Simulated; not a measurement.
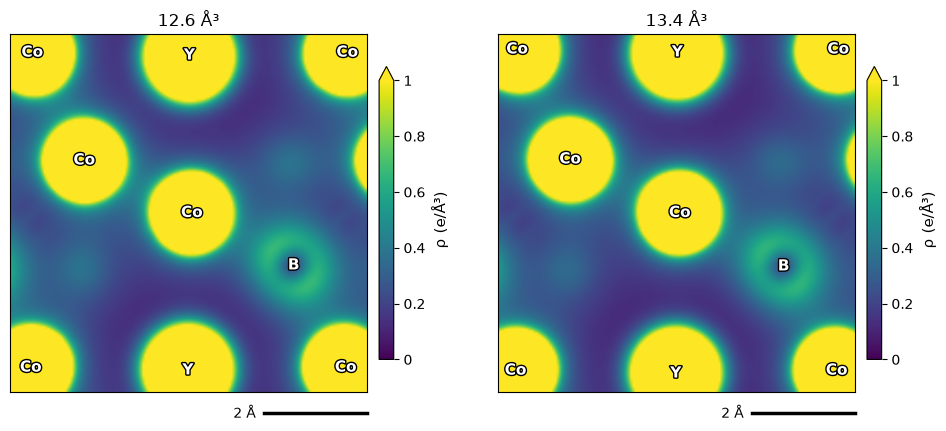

YCo$_{4}$B. The valence electron density of cells scaled evenly to different volumes (given per atom above each panel), on the (111) plane of each (indices in the axes of the cell below), at one length scale and on one colour scale.

A structure from a database of computed crystals, not necessarily the ambient phase; spin-polarised.

The calculation used an electronic-structure code, Kohn-Sham DFT of a periodic cell, PBE, built-in PAW.

Core electrons are frozen (PAW), and the valence fields are smoothed inside the atomic spheres.

The largest cell:

```yaml
crystal:
  lattice:
    - [5.09026, 0.00000, 0.00000]
    - [-2.54513, 4.40830, 0.00000]
    - [0.00000, 0.00000, 3.57330]
  atoms:
    - { symbol: Y, position: [0.66667, 0.33333, 0.00000] }
    - { symbol: Co, position: [0.33333, 0.66667, 0.00000] }
    - { symbol: Co, position: [0.15770, 0.31541, 0.50000] }
    - { symbol: Co, position: [0.15770, 0.84230, 0.50000] }
    - { symbol: Co, position: [0.68459, 0.84230, 0.50000] }
    - { symbol: B, position: [0.00000, 0.00000, 0.00000] }
```

| volume (Å³/atom) | Co–B contact in the plane (Å) | ρ at its midpoint (e/Å³) | pressure (GPa) | largest moment (μB) | 
| --- | --- | --- | --- | --- |
| 12.61 | 2.220 | 0.453 | −1.0 | 1.54 | 
| 13.11 | 2.250 | ? | ? | ? | 
| 13.36 | 2.264 | 0.419 | −9.5 | 1.60 | 

### Estimate the missing row, and compare with the calculation.

Over the known rows ln ρ falls by 1.77 per Å of Co–B distance (the line through the two), which gives 0.430 e/Å³ at 2.250 Å; the calculation gives 0.430 e/Å³. For the pressure, a straight line in volume between the neighbouring rows gives −6.7 GPa; the calculation gives −7.0, lower because pressure rises ever faster on compression. For the largest moment, a straight line in volume between the neighbouring rows gives 1.58 μB; the calculation gives 1.58.

Time and hardware: 3 timed runs behind this (PBE single point; inputs of 6 atoms) needed 18 to 20 s of wall time each, on 2 threads of Intel Xeon Platinum 8488C (Sapphire Rapids). Launch command: `dft run input.yaml --threads 2 --pin off --max-ram 5120MiB --backend cpu --events-out ev --progress --plain --runs-dir out`. The hosts were shared, so the times are rough. The program was a development build.
